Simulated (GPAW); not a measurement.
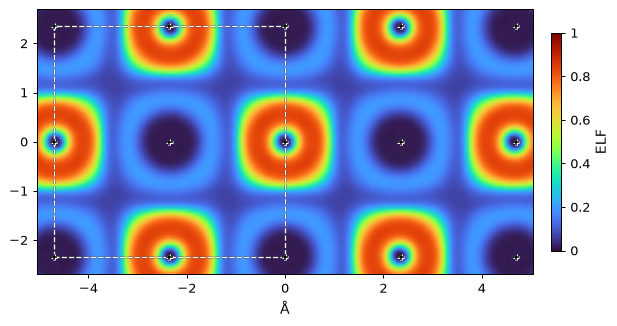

The electron localisation function on a plane through atoms (crosses mark nuclei in the plane).

Theory: Kohn-Sham DFT of a periodic cell, PBE, GPAW PAW data sets (gpaw-data 1.2.1) in GPAW.

Candidates:
A. CdO, a = 4.70 Å, b = 4.70 Å, c = 4.70 Å, α = 90.00°, β = 90.00°, γ = 90.00°. Space group Fm-3m; computed pressure about 6 GPa in this cell.
B. Ni, a = 3.48 Å, b = 3.48 Å, c = 3.48 Å, α = 90.00°, β = 90.00°, γ = 90.00°. Space group Fm-3m; a cell that goes back to a database of computed crystals (as listed there, or changed since), not necessarily the ambient phase; computed pressure about 10 GPa in this cell; spin-polarised.
C. YSb, a = 6.19 Å, b = 6.19 Å, c = 6.19 Å, α = 90.00°, β = 90.00°, γ = 90.00°. Space group Fm-3m.

### Which candidate gave the map?

Candidate A: CdO on the (001) plane of the conventional cell, which holds Cd and O. Cd–O (2.35 Å): the ELF is about 0.10 at the midpoint; no shared electron pair shows on this line.

Cost: 3 timed runs behind this took 12 to 21 s of wall time each, on one thread of Arm Neoverse V1 or Arm Neoverse V2. The hosts were shared with other jobs, which can slow a run.
